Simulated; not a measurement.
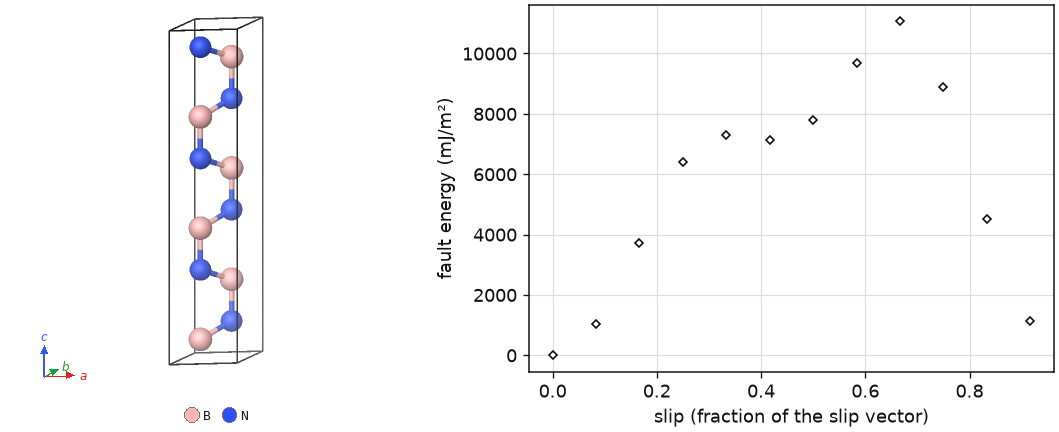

The plot gives the computed fault energy against slip for BN, space group P6_3mc (No. 186). The cell is drawn beside the plot.

Starting cell:
```yaml
crystal:
  lattice:
    - [-2.54101, 0.00000, 0.00000]
    - [-1.27051, -2.20058, 0.00000]
    - [0.00000, 0.00000, 12.60989]
  atoms:
    - { symbol: B, position: [0.66667, 0.66667, 0.22904] }
    - { symbol: B, position: [0.66667, 0.66667, 0.56238] }
    - { symbol: B, position: [0.66667, 0.66667, 0.89571] }
    - { symbol: B, position: [0.33333, 0.33333, 0.06238] }
    - { symbol: B, position: [0.33333, 0.33333, 0.39571] }
    - { symbol: B, position: [0.33333, 0.33333, 0.72904] }
    - { symbol: N, position: [0.66667, 0.66667, 0.10422] }
    - { symbol: N, position: [0.66667, 0.66667, 0.43756] }
    - { symbol: N, position: [0.66667, 0.66667, 0.77089] }
    - { symbol: N, position: [0.33333, 0.33333, 0.93756] }
    - { symbol: N, position: [0.33333, 0.33333, 0.27089] }
    - { symbol: N, position: [0.33333, 0.33333, 0.60422] }
```

How it was computed, with an electronic-structure code: rigid slide of a crystal across a plane by tilting cell vector c, one fault a cell, unrelaxed, by plane-wave density functional theory with PAW datasets, free energies less that of the undisturbed cell; scalar-relativistic. Level: PBEsol, no spin polarisation.

```
          setting                                       value
      wave cutoff                                      420 eV
           k mesh                                     10×10×2
      occupations                                    Gaussian
   smearing width                                     0.05 eV
          k shift                      (0, 0, 0) (mesh steps)
            start                                     relaxed
height of the cut               0 (fraction of cell vector c)
      slip vector  (1, 1) (multiples of cell vectors a and b)
```

From this curve and the settings, what does the calculation give for the shear traction and gap on the k mesh at the same points?

The shear traction goes from 0 GPa at slip 0.0000 to −63 GPa at 0.9167, not monotonically, with a high of 83 GPa at 0.1667 and a low of −115 GPa at 0.8333. The gap on the k mesh stays open and runs from 5.164 eV at slip 0.0000 to 4.931 eV at 0.9167, with its least value, 2.090 eV, at 0.6667.

```json
{"slip (fraction of the slip vector)": "0.0000", "shear traction (GPa)": "0", "gap on the k mesh (eV)": "5.164"}
{"slip (fraction of the slip vector)": "0.0833", "shear traction (GPa)": "55", "gap on the k mesh (eV)": "5.044"}
{"slip (fraction of the slip vector)": "0.1667", "shear traction (GPa)": "83", "gap on the k mesh (eV)": "3.643"}
{"slip (fraction of the slip vector)": "0.2500", "shear traction (GPa)": "53", "gap on the k mesh (eV)": "2.437"}
{"slip (fraction of the slip vector)": "0.3333", "shear traction (GPa)": "0", "gap on the k mesh (eV)": "2.770"}
{"slip (fraction of the slip vector)": "0.4167", "shear traction (GPa)": "1", "gap on the k mesh (eV)": "2.670"}
{"slip (fraction of the slip vector)": "0.5000", "shear traction (GPa)": "37", "gap on the k mesh (eV)": "2.610"}
{"slip (fraction of the slip vector)": "0.5833", "shear traction (GPa)": "58", "gap on the k mesh (eV)": "2.321"}
{"slip (fraction of the slip vector)": "0.6667", "shear traction (GPa)": "0", "gap on the k mesh (eV)": "2.090"}
{"slip (fraction of the slip vector)": "0.7500", "shear traction (GPa)": "-108", "gap on the k mesh (eV)": "2.611"}
{"slip (fraction of the slip vector)": "0.8333", "shear traction (GPa)": "-115", "gap on the k mesh (eV)": "4.355"}
{"slip (fraction of the slip vector)": "0.9167", "shear traction (GPa)": "-63", "gap on the k mesh (eV)": "4.931"}
```

Time and hardware: 12 of the runs behind this (PBEsol single point; inputs of 12 atoms) took 1.4 to 4.2 s of wall time each (median 3 s), on 2 threads of Intel Xeon 6975P-C (Granite Rapids). Launch command: `dft run input.yaml --threads 2 --pin off --max-ram 5120MiB --backend cpu --events-out ev --progress --plain --runs-dir out`. The hosts were shared, so the times are rough. The program was a development build.
